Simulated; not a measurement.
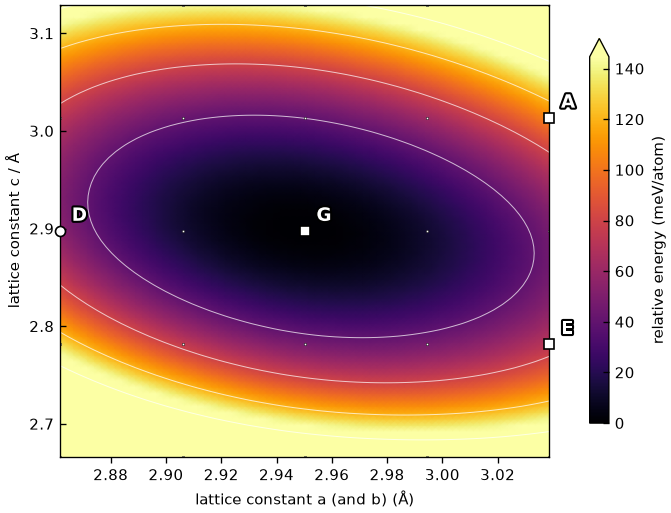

TaN (P-6m2, No. 187; 2 atoms in the cell). The energy is mapped over the lattice constants a and c of the conventional cell. First axis: lattice constant a (and b). Second axis: lattice constant c. Nothing is relaxed (symmetry fixes all fractional coordinates). The scan uses a 5 × 5 grid. Points are written as (first, second). Energies: meV/atom, counted from the lowest grid point. Theory: DFT PBE, scalar-relativistic, plane waves, PAW. Settings: cutoff 520 eV, k-mesh 18×18×16 in the order of the run's cell vectors, gaussian smearing 0.15 eV, no spin polarisation.

In the figure: a smooth colour map with a few white contour lines, dots at the grid points, one colour for all values above the top of the scale, lettered points. Between grid points the surface is interpolated.

### Rank the lettered points by energy, lowest first.

G (0 meV/atom), D (55 meV/atom), E (72 meV/atom), A (106 meV/atom).

Cost: the run behind this (2 atoms in its input) took 4.9 min on one thread of Arm Neoverse V1. Command: `dft run input.yaml --threads 1 --pin off --max-ram 2048MiB --backend cpu --events-out ev --progress --plain --runs-dir out`. The host was shared with other jobs. The program was a development build.
